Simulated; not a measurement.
# Geometry relaxation, with input and output: Al$_{3}$Cu (part 2 of 2)

Continued. System: Al$_{3}$Cu (P4/mmm, 4 atoms in the cell). Method: DFT r2SCAN, scalar-relativistic, plane waves, PAW, no spin polarisation; cutoff 500 eV, 16×16×6 k-mesh, Gaussian smearing of 0.1 eV. The structure derives from a Materials Project entry.

Geometry of the input (Å; fractional positions):
```
2.7784  0.0000  0.0000
0.0000  2.7784  0.0000
0.0000  0.0000  7.5134
Al 0.0000  0.0000  0.5000
Al 0.5000  0.5000  0.2261
Al 0.5000  0.5000  0.7739
Cu 0.0000  0.0000  0.0000
```

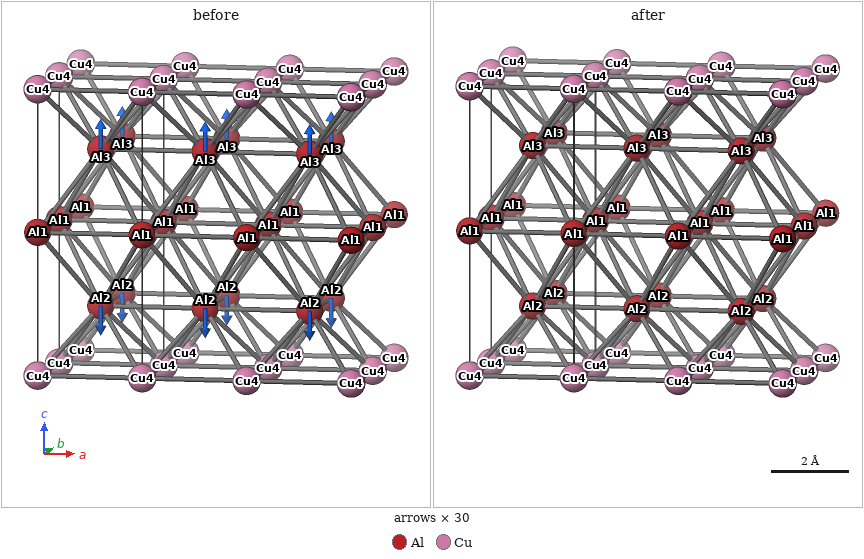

Fig. 1: Before (left) and after (right) the relaxation, at one scale (ball-and-stick view of the cell of the calculation, repeated 3 × 2 × 1, seen slightly off an axis). The blue arrows give the displacements (without the part carried along by the change of the cell), magnified 30 times. Over 2 geometry steps the energy falls by 1.7 meV per atom. The largest force component goes from 0.15 to 0.0012 eV/Å. Pressure: 0.49 GPa at the start and −0.02 GPa at the end. The largest moves relative to the cell, 0.026 Å, are those of Al2 and Al3. Cu stays in place. The volume changes by +0.7 %, with a = b 2.778 → 2.774 Å (−0.2 %), c 7.513 → 7.592 Å (+1.0 %). Among the contacts that change: Al1–Al2 2.845 → 2.878 Å, Al2–Cu4 2.597 → 2.589 Å, Al1–Al1 2.778 → 2.774 Å, Cu4–Cu4 2.778 → 2.774 Å. The space group stays P4/mmm (No. 123). A last SCF at the same geometry on a re-selected plane-wave basis shifts the energy by next to nothing (0.0 meV per atom). (Atoms are counted from 1 in the order of the input.)

```
basis re-selected at this cell: Δ(F+E_penalty+E_count) = -5.695e-5 eV, ΔP = +0.001 GPa vs the last step (what re-selecting the basis moved, of the pressure what is left beyond the Pulay correction that the steps carried, after the strain that the cell walked since its last selection, with what the two solves' SCF thresholds leave and, on support functions, any second-order correction that the steps lacked; it is no measure of the basis error at this ecutwfc). This SCF's stress stands 2.63e-2 GPa from its target on what of the cell is left free (relax.cell.stress_tol is 5.00e-2 GPa) and its largest allowed force component is 1.22e-3 eV/Å (relax.f_tol is 5.00e-3 eV/Å): within both
SCF converged after 6 iterations
Free energy (F): -8252.835697 eV
Harris-Foulkes:  -8252.835697 eV  (|F-HF|=4.00e-11)
Internal energy: -8252.828119 eV  (E = F + TS)
E sigma→0 (E₀):  -8252.831908 eV
Entropy (-TS):   -0.007577 eV (-1.894 meV/atom)
Fermi energy:    10.342130 eV
--- Per-component energies (eV) ---
  E_band       = -475.980142
  E_kinetic    = 370.778327
  E_local      = -7552.188895  (includes V_loc(G=0)·N_el)
  E_nonlocal   = 420.312310
  E_hartree    = 3494.199077
  E_xc         = -195.468814
  E_vxc        = -220.851545  (∫ρ·V_xc dr)
  E_paw        = -3094.325236  (= ΣΔE_a)
  E_vpaw       = -495.543892  (= ΣTr[D̂ρ^β])
  E_aug_tail   = 0.000145  (compensation charges beyond the density's cutoff)
  E_vtau       = 13.115685  (kinetic-family band-sum trace: ∫τ·v_τ [+ j·A + Jᵃ·Aᵃ] dr)
  E_ewald      = -1695.653601
  E_core_change = -0.481432  (= ΣΔE_core)
  E_smearing   = -0.007577  (= −TS)
  E_closure    = 0.000000  (closes the sum)
  Σ components = -8252.835697   (vs F -8252.835697, Δ=0.00e0)
--- Forces (eV/Å), atoms counted from 1 ---
  atom   1  Al     0.00000000     0.00000000     0.00000000
  atom   2  Al     0.00000000     0.00000000    -0.00122268
  atom   3  Al     0.00000000     0.00000000     0.00122268
  atom   4  Cu     0.00000000     0.00000000     0.00000000
  max |Σ_I F_I| component: 1.97e-31 eV/Å
--- Stress (GPa, compression-positive) ---
       -0.016390       0.000000       0.000000
        0.000000      -0.016390       0.000000
        0.000000       0.000000      -0.026294
  P = ⅓ Tr σ = -0.0197 GPa (-0.197 kbar)
--- Band table (eV; the first three rows and the last of 180) ---
  k-point 0: bands = ["-107.2212", "-63.0743", "-62.9956", "-62.9956", "-1.5996", "0.9439", "1.2881", "5.6503", "5.7092", "6.5966", "6.5966", "6.9945", "8.3275", "10.8759", "16.9797", "17.4797", "17.4797", "18.6224"]
  k-point 1: bands = ["-107.2212", "-63.0743", "-62.9956", "-62.9956", "-1.5235", "0.2860", "2.0739", "5.6156", "5.6504", "6.5966", "6.5966", "6.9945", "7.6788", "11.7405", "16.9786", "17.5526", "17.5526", "18.5940"]
  k-point 2: bands = ["-107.2212", "-63.0743", "-62.9956", "-62.9956", "-1.2968", "-0.3786", "3.1083", "5.1768", "5.6504", "6.5966", "6.5966", "6.8679", "6.9945", "13.3405", "16.9763", "17.6036", "17.7696", "17.7696"]
  k-point 179: bands = ["-107.2184", "-63.0705", "-63.0157", "-63.0157", "4.7398", "5.4563", "5.4563", "6.3117", "7.3743", "8.3549", "8.3549", "8.5216", "8.5216", "9.7954", "9.8057", "10.9417", "12.2931", "13.7380"]
--- Relaxed structure (3 steps of the walk, 3 accepted, 1 SCFs on fresh bases) ---
  F+E_penalty+E_count = -8252.83569682 eV   max|allowed force component| = 1.223e-3 eV/Å   (the final SCF, on the basis selected at the relaxed cell)
  cell:  # Å, volume = 58.4107 Å³
    - [2.77378086382936, 1.7279724039254974e-35, 0.0]
    - [1.7279724039254974e-35, 2.77378086382936, 0.0]
    - [0.0, 0.0, 7.591863113293255]
  atoms:
    - { symbol: Al, position: [-2.4369544448372854e-36, 4.332363457488507e-36, 0.5] }
    - { symbol: Al, position: [0.5, 0.5, 0.22264300058338868] }
    - { symbol: Al, position: [0.5, 0.5, 0.7773569994166114] }
    - { symbol: Cu, position: [-2.4369544448372854e-36, -4.332363457488507e-36, -1.1544192300841777e-19] }
```

Trajectory as extended XYZ (Å, eV, eV/Å), 4 frames, from step=1 to step=4:
```
4
Lattice="2.7784 0.0000 0.0000 0.0000 2.7784 0.0000 0.0000 0.0000 7.5134" Properties=species:S:1:pos:R:3:forces:R:3 step=1 energy=-8252.82902 pressure_GPa=0.49
Al    0.0000    0.0000    3.7567    0.0000   0.0000   0.0000
Al    1.3892    1.3892    1.6989    0.0000   0.0000  -0.1544
Al    1.3892    1.3892    5.8145    0.0000   0.0000   0.1544
Cu    0.0000    0.0000    0.0000    0.0000   0.0000   0.0000
4
Lattice="2.7760 0.0000 0.0000 0.0000 2.7760 0.0000 0.0000 0.0000 7.6042" Properties=species:S:1:pos:R:3:forces:R:3 step=2 energy=-8252.83535 pressure_GPa=-0.38
Al    0.0000    0.0000    3.8021    0.0000   0.0000   0.0000
Al    1.3880    1.3880    1.6941    0.0000   0.0000  -0.0144
Al    1.3880    1.3880    5.9100    0.0000   0.0000   0.0144
Cu    0.0000    0.0000    0.0000    0.0000   0.0000   0.0000
4
Lattice="2.7738 0.0000 0.0000 0.0000 2.7738 0.0000 0.0000 0.0000 7.5919" Properties=species:S:1:pos:R:3:forces:R:3 step=3 energy=-8252.83564 pressure_GPa=-0.02
Al    0.0000    0.0000    3.7959    0.0000   0.0000   0.0000
Al    1.3869    1.3869    1.6903    0.0000   0.0000  -0.0010
Al    1.3869    1.3869    5.9016    0.0000   0.0000   0.0010
Cu    0.0000    0.0000    0.0000    0.0000   0.0000   0.0000
4
Lattice="2.7738 0.0000 0.0000 0.0000 2.7738 0.0000 0.0000 0.0000 7.5919" Properties=species:S:1:pos:R:3:forces:R:3 step=4 energy=-8252.83570 pressure_GPa=-0.02
Al    0.0000    0.0000    3.7959    0.0000   0.0000   0.0000
Al    1.3869    1.3869    1.6903    0.0000   0.0000  -0.0012
Al    1.3869    1.3869    5.9016    0.0000   0.0000   0.0012
Cu    0.0000    0.0000    0.0000    0.0000   0.0000   0.0000
```

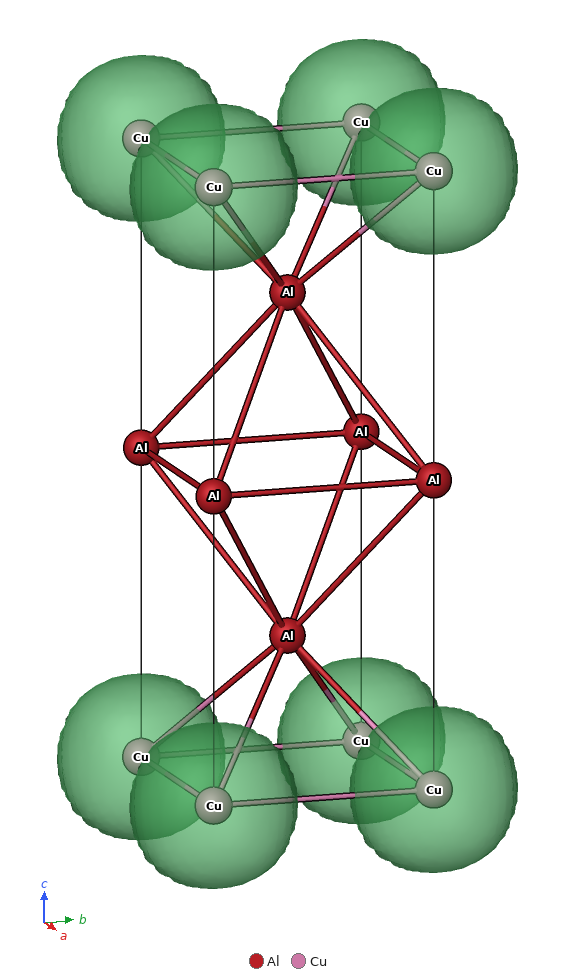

Fig. 2: Isosurface of the valence pseudo-density at 0.4 e/Å³ (green), seen slightly off an axis. Sticks mark near contacts. The outline is the cell set on symmetry axes. At this value the density breaks into separate islands; it holds about 60 % of the electrons treated as valence (semicore included). It is pinched off along the Al–Cu (2.59 Å), Al–Al (2.77 Å), Cu–Cu (2.77 Å) and Al–Al (2.88 Å) contacts. On the grid the lowest density along these lines, outside the cores, is 0.23 e/Å³ (Al–Cu, 2.59 Å), 0.22 e/Å³ (Al–Al, 2.77 Å), 0.22 e/Å³ (Cu–Cu, 2.77 Å) and 0.2 e/Å³ (Al–Al, 2.88 Å). The fields are those of the smooth PAW valence density.

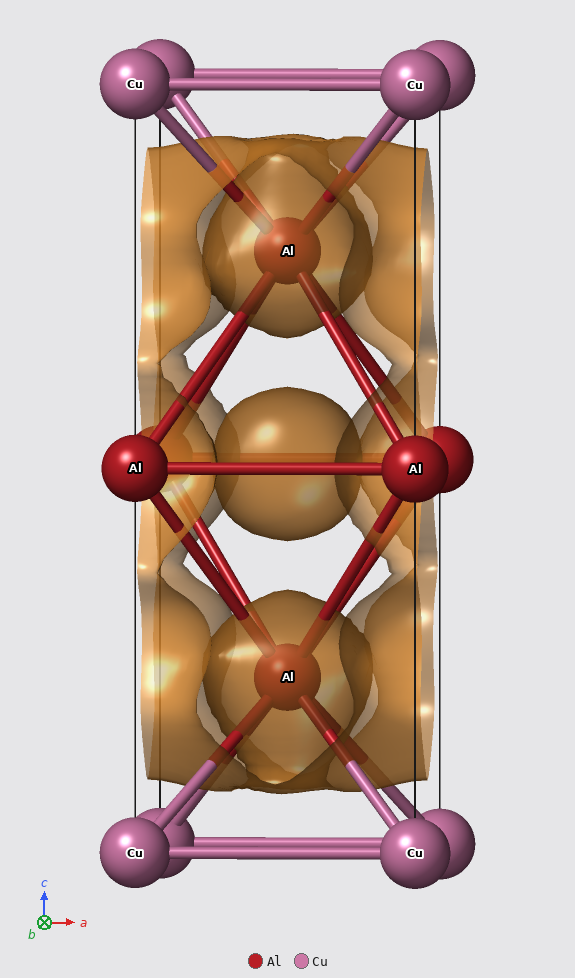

Fig. 3: Isosurface of the electron localisation function at 0.45 (orange), seen at an oblique angle. Only the valence region is drawn (cores and ρ < 0.01 e/Å³ removed). Sticks mark near contacts. The outline is the cell set on symmetry axes. Values along some short contacts: Al–Cu (2.59 Å): the ELF is about 0.45 at the midpoint (metallic bonding. Al–Al (2.77 Å): the ELF peaks at about 0.65 between the atoms.

Summary:

- outcome: converged
- space group (tolerance 0.01 Å): P4/mmm (123)
- electrons treated: 28
- free energy: −8252.8357 eV
- Fermi energy: 10.342 eV
- gap on the k-point mesh: none (metallic)
- pressure: −0.02 GPa
- final volume: 58.41 Å³
- largest force (length of the vector) at the end: 0.001 eV/Å
- final cell: a = 2.774 Å, b = 2.774 Å, c = 7.592 Å, α = 90.00°, β = 90.00°, γ = 90.00°
- hardware: 1 thread of Intel Xeon @ 2.50GHz (Skylake/Cascade Lake), 189 GiB of memory available, shared host
- wall time: 3.8 min
- peak memory: 0.68 GiB
